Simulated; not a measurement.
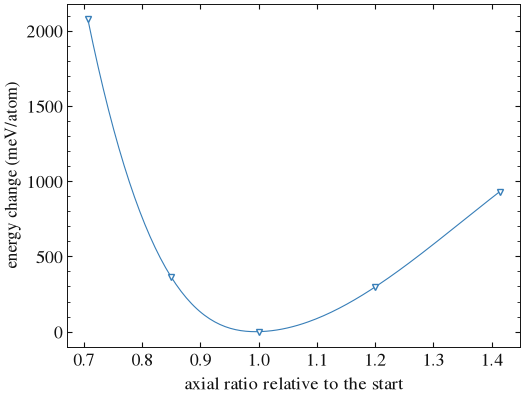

The plot gives the computed energy change against relative axial ratio for HfN, space group Fm-3m (No. 225).

Cell as given: a = 3.216 Å, b = 3.216 Å, c = 3.216 Å, α = 60.00°, β = 60.00°, γ = 60.00°; 2 atoms.

Computed with an electronic-structure code: deformation of a crystal at fixed volume, lengths along the axis scaled against those across it, fractional coordinates fixed, by plane-wave density functional theory with PAW datasets, free energies less that of the undisturbed cell; scalar-relativistic. Level: PBE, no spin polarisation.

- wave cutoff: 420 eV
- k mesh: 26×26×26
- occupations: Gaussian
- smearing width: 0.15 eV
- k shift: (0, 0, 0) (mesh steps)
- start: relaxed
- path: tetragonal
- axis direction: (0, 0, 1) (Cartesian unit vector)

Tabulate the plotted points.

```json
{"axial ratio relative to the start": "0.707", "energy change (meV/atom)": "2076"}
{"axial ratio relative to the start": "0.850", "energy change (meV/atom)": "363"}
{"axial ratio relative to the start": "1.000", "energy change (meV/atom)": "0"}
{"axial ratio relative to the start": "1.200", "energy change (meV/atom)": "297"}
{"axial ratio relative to the start": "1.414", "energy change (meV/atom)": "930"}
```

Note: no spin polarisation, a magnetic state may lie lower.

Time and hardware: 5 of the runs behind this (PBE single point; inputs of 2 atoms) took 14 to 41 s of wall time each (median 38 s), on one thread of Arm Neoverse V1. Launch command: `dft run input.yaml --threads 1 --pin off --max-ram 2560MiB --backend cpu --events-out ev --progress --plain --runs-dir out`. The hosts were shared, so the times are rough. The program was a development build.
